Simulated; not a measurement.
# Two runs on Cu

System: Cu (I4/mmm, 1 atom in the cell).
Method of run A: DFT PBE, scalar-relativistic, plane waves, PAW, PAW set soft_1, no spin polarisation.

The structure derives from an entry of the Crystallography Open Database. Text and figures count atoms from 1; the logs count them from 0 in places.

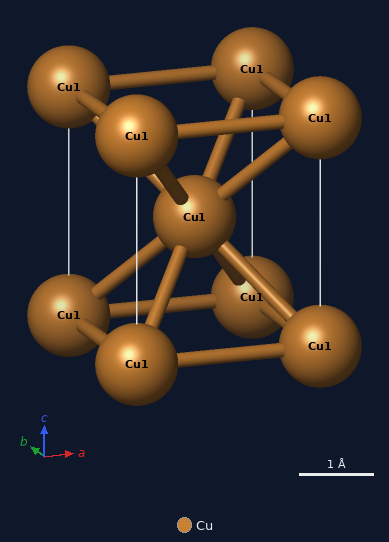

Fig. 1: The input geometry (ball-and-stick view of the cell 2 times as large as that of the calculation, set on its symmetry axes, seen slightly off an axis; atoms are numbered from 1 in the order of the input).

### The input, run A
```yaml
crystal:
  lattice:
    - [0.0, 1.8755518921, 1.6071604163]
    - [1.8755518921, 0.0, 1.6071604163]
    - [1.8755518921, 1.8755518921, 0.0]
  atoms:
    - { symbol: Cu, position: [0.0, 0.0, 0.0] }
basis:
  ecutwfc: 520.0
kpoints:
  mp_grid: { grid: [24, 24, 24] }
hamiltonian:
  xc: pbe
  pseudopotentials: { kind: paw, paw: { folder: soft_1 } }
scf:
  occupations: { method: gaussian, width: 0.15 }
output:
  forces: true
  stress: true
  eigenvalues: true
```

Command:
```bash
dft run input.yaml --threads 1 --pin off --max-ram 2048MiB --backend cpu --events-out ev --progress --plain --runs-dir out
```

Hardware: 1 thread of Arm Neoverse N1, 98 GiB of memory available, shared host.

### Output, shortened to warnings, some set-up lines, iterations and results (run A)
```
Basis set: ecut = 520 eV, 305 PW (Γ), exchange–correlation on 40×40×40 points (8 copies of the dense FFT grid, shifted against one another)
Symmetry: 16 space group operations
k-points: 1063 of 13824
Initial density: superposition of atomic densities (chi_scale 0.1, normalization cell)
[...]
SCF iter   1: F=—  HF=-6626.082589 eV  |F-HF|=—  |Δ(HF+E_count)|=         —  Δρ=2.72e-1  dr2=4.96e0  ethr=3.10e-3  ⟨swp⟩=5.1  Hψ=77161  notcnv=0
SCF iter   2: F=—  HF=-6625.163370 eV  |F-HF|=—  |Δ(HF+E_count)|=   9.19e-1  Δρ=2.60e-2  dr2=6.05e-2  ethr=3.10e-3  ⟨swp⟩=2.7  Hψ=36631  notcnv=0  defer=378
SCF iter   3: F=—  HF=-6625.152744 eV  |F-HF|=—  |Δ(HF+E_count)|=   1.06e-2  Δρ=1.81e-2  dr2=2.62e-2  ethr=3.18e-4  ⟨swp⟩=2.2  Hψ=29857  notcnv=0  defer=375
SCF iter   4: F=—  HF=-6625.149996 eV  |F-HF|=—  |Δ(HF+E_count)|=   2.75e-3  Δρ=1.21e-3  dr2=8.55e-5  ethr=1.38e-4  ⟨swp⟩=1.0  Hψ=14493  notcnv=0  defer=375
SCF iter   5: F=—  HF=-6625.150058 eV  |F-HF|=—  |Δ(HF+E_count)|=   6.26e-5  Δρ=1.16e-4  dr2=2.51e-7  ethr=4.50e-7  ⟨swp⟩=2.0  Hψ=20353  notcnv=0  defer=375
SCF iter   6: F=—  HF=-6625.150060 eV  |F-HF|=—  |Δ(HF+E_count)|=   1.52e-6  Δρ=2.28e-5  dr2=1.13e-8  ethr=5.26e-10  ⟨swp⟩=7.1  Hψ=73017  notcnv=0
SCF iter   7: F=-6625.150060 eV  HF=-6625.150060 eV  |F-HF|=4.09e-11  |Δ(HF+E_count)|=   2.32e-8  Δρ=1.75e-6  dr2=1.51e-10  ethr=5.94e-11  ⟨swp⟩=3.4  Hψ=40613  notcnv=0
SCF 1 converged in 7 iterations: F = -6625.150060 eV  dr2 = 1.51e-10
SCF converged after 7 iterations
Free energy (F): -6625.150060 eV
Harris-Foulkes:  -6625.150060 eV  (|F-HF|=4.09e-11)
Internal energy: -6625.146274 eV  (E = F + TS)
E sigma→0 (E₀):  -6625.148167 eV
Entropy (-TS):   -0.003786 eV (-3.786 meV/atom)
Fermi energy:    17.300415 eV
--- Per-component energies (eV) ---
  E_band       = -351.878441
  E_kinetic    = 262.393959
  E_local      = -4425.201420  (includes V_loc(G=0)·N_el)
  E_nonlocal   = 890.748366
  E_hartree    = 1876.244627
  E_xc         = -69.357870
  E_vxc        = -89.585503  (∫ρ·V_xc dr)
  E_paw        = -1815.637788  (= ΣΔE_a)
  E_vpaw       = -742.724554  (= ΣTr[D̂ρ^β])
  E_aug_tail   = 0.000382  (compensation charges beyond the density's cutoff)
  E_ewald      = -3344.336529
  E_smearing   = -0.003786  (= −TS)
  E_closure    = 0.000000  (closes the sum)
  Σ components = -6625.150060   (vs F -6625.150060, Δ=0.00e0)
--- Forces (eV/Å), atoms counted from 1 ---
  atom   1  Cu     0.00000000    -0.00000000     0.00000000
  max |Σ_I F_I| component: 1.29e-31 eV/Å
--- Stress (GPa, compression-positive) ---
        8.117937      -0.000000       0.000000
       -0.000000       8.117937       0.000000
        0.000000       0.000000      11.967120
  P = ⅓ Tr σ = 9.4010 GPa (94.010 kbar)
```

The input of run B differs as follows (lines with − go, lines with + come):
```diff
-  ecutwfc: 520.0
+  ecutrho_ratio: 4
+  dispersion: d4
```

Predict how the results change.

The total energies belong to different models, so their difference says nothing on which is more stable or more accurate. The pressure goes from 9.40 to 1.80 GPa. The number of SCF iterations is the same. The plane waves at Γ go from 305 to 225.

### Output, shortened to warnings, some set-up lines, iterations and results (run B)
```
Basis set: ecut = 420 eV, 225 PW (Γ), exchange–correlation on 36×36×36 points (8 copies of the dense FFT grid, shifted against one another)
Symmetry: 16 space group operations
k-points: 1063 of 13824
Initial density: superposition of atomic densities (chi_scale 0.1, normalization cell)
[...]
SCF iter   1: F=—  HF=-6626.661625 eV  |F-HF|=—  |Δ(HF+E_count)|=         —  Δρ=2.72e-1  dr2=4.98e0  ethr=3.10e-3  ⟨swp⟩=4.9  Hψ=71328  notcnv=0
SCF iter   2: F=—  HF=-6625.744440 eV  |F-HF|=—  |Δ(HF+E_count)|=   9.17e-1  Δρ=2.62e-2  dr2=6.16e-2  ethr=3.10e-3  ⟨swp⟩=2.8  Hψ=36690  notcnv=0  defer=378
SCF iter   3: F=—  HF=-6625.733733 eV  |F-HF|=—  |Δ(HF+E_count)|=   1.07e-2  Δρ=1.85e-2  dr2=2.71e-2  ethr=3.24e-4  ⟨swp⟩=1.4  Hψ=23971  notcnv=0  defer=375
SCF iter   4: F=—  HF=-6625.730824 eV  |F-HF|=—  |Δ(HF+E_count)|=   2.91e-3  Δρ=1.06e-3  dr2=5.91e-5  ethr=1.43e-4  ⟨swp⟩=1.0  Hψ=14490  notcnv=0  defer=375
SCF iter   5: F=—  HF=-6625.730870 eV  |F-HF|=—  |Δ(HF+E_count)|=   4.67e-5  Δρ=1.09e-4  dr2=1.41e-7  ethr=3.11e-7  ⟨swp⟩=2.0  Hψ=20294  notcnv=0  defer=375
SCF iter   6: F=—  HF=-6625.730872 eV  |F-HF|=—  |Δ(HF+E_count)|=   1.44e-6  Δρ=2.59e-5  dr2=5.53e-8  ethr=5.26e-10  ⟨swp⟩=6.4  Hψ=65594  notcnv=0
SCF iter   7: F=-6625.730872 eV  HF=-6625.730872 eV  |F-HF|=1.82e-11  |Δ(HF+E_count)|=   2.43e-8  Δρ=2.20e-7  dr2=1.72e-12  ethr=2.91e-10  ⟨swp⟩=3.0  Hψ=39411  notcnv=0
SCF 1 converged in 7 iterations: F = -6625.730872 eV  dr2 = 1.72e-12
SCF converged after 7 iterations
Free energy (F): -6625.730872 eV
Harris-Foulkes:  -6625.730872 eV  (|F-HF|=1.82e-11)
Internal energy: -6625.727082 eV  (E = F + TS)
E sigma→0 (E₀):  -6625.728977 eV
Entropy (-TS):   -0.003790 eV (-3.790 meV/atom)
Fermi energy:    17.306948 eV
--- Per-component energies (eV) ---
  E_band       = -351.726257
  E_kinetic    = 262.690141
  E_local      = -4424.276800  (includes V_loc(G=0)·N_el)
  E_nonlocal   = 889.397256
  E_hartree    = 1875.477372
  E_xc         = -69.424576
  E_vxc        = -89.672224  (∫ρ·V_xc dr)
  E_paw        = -1814.671536  (= ΣΔE_a)
  E_vpaw       = -740.820306  (= ΣTr[D̂ρ^β])
  E_aug_tail   = 0.001014  (compensation charges beyond the density's cutoff)
  E_ewald      = -3344.336529
  E_disp       = -0.583423  (pairwise vdW)
  E_smearing   = -0.003790  (= −TS)
  E_closure    = -0.000000  (closes the sum)
  Σ components = -6625.730872   (vs F -6625.730872, Δ=0.00e0)
--- Forces (eV/Å), atoms counted from 1 ---
  atom   1  Cu     0.00000000    -0.00000000     0.00000000
  max |Σ_I F_I| component: 1.29e-31 eV/Å
--- Stress (GPa, compression-positive) ---
        0.499163      -0.000000       0.000000
       -0.000000       0.499163       0.000000
        0.000000       0.000000       4.392617
  P = ⅓ Tr σ = 1.7970 GPa (17.970 kbar)
```

### The two runs side by side

| quantity | run A | run B |
| --- | --- | --- |
| outcome | converged | converged |
| free energy per atom (eV) | −6625.1501 | −6625.7309 |
| energy per atom, smearing taken to zero (eV) | −6625.1482 | −6625.7290 |
| gap on the mesh (eV) | 0.00 | 0.00 |
| pressure (GPa) | 9.40 | 1.80 |
| largest force (eV/Å) | 0.000 | 0.000 |
| SCF iterations | 7 | 7 |
| irreducible k-points | 1063 | 1063 |
| plane waves at Γ | 305 | 225 |
| wall time (shared host) | 23 s | 19 s |

For run A: The cell is under a pressure of 9.4 GPa at this level, so it is not at its volume of zero pressure.
